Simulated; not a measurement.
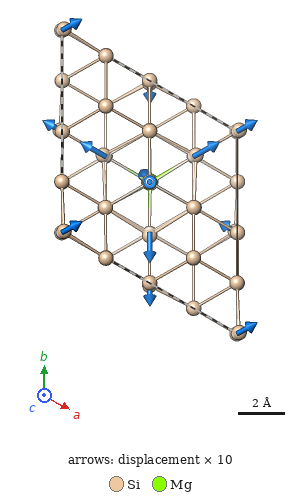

A relaxation of a defect cell of composition MgSi32 (cell charge +2). The starting structure is drawn faded, the final one solid; blue arrows show the displacements, magnified 10 times.

Style: ball-and-stick. Shown: the cell of the calculation, along the c axis.

Case: Mg interstitial, charge +2, atoms relaxed.

Level of theory: DFT PBE, scalar-relativistic, plane waves, PAW. Settings: plane-wave cutoff 420 eV; k-point mesh 2 × 2 × 2; occupations gaussian; smearing width 0.02 eV; mesh shifted by (0.5, 0.5, 0.5); no spin polarisation; atoms relaxed in a fixed cell; force threshold 0.02 eV/Å; at most 60 steps.

Question: What happened in the run?

Answer: The largest moves, 0.15 Å, are those of Si atoms. By element the largest moves are Si 0.15 Å, Mg 0.13 Å. The lattice vectors keep their values. Near-neighbour distances that change, for instance: Mg–Si 2.274 → 2.512 Å, Mg–Si 2.324 → 2.512 Å, Mg–Si 2.610 → 2.778 Å, Mg–Si 2.402 → 2.512 Å. Among the angles between lasting bonds that change: Si–Si–Mg 73.7° → 68.2°, Si–Si–Si 109.5° → 114.1°, Si–Si–Mg 72.8° → 68.2°. The energy falls by 0.831 eV per cell of the calculation in 3 accepted moves (4 points after the start). The largest force component goes from 1.9 to 0.0025 eV/Å. 1 step only repeated the SCF at the same geometry.

Limits of the set-up: the cell is charged, on a uniform background, and energies carry no finite-size correction.

Run time: a run of the PBE relaxation behind this (33 atoms in its input) took 60 s of wall time on 4 threads of Arm Neoverse V1, with a peak memory of 1.5 GiB. Launch command: `dft run input.yaml --threads 4 --pin off --max-ram 8192MiB --backend cpu --events-out ev --progress --plain --runs-dir out`. The host was shared with other jobs. The program was a development build.
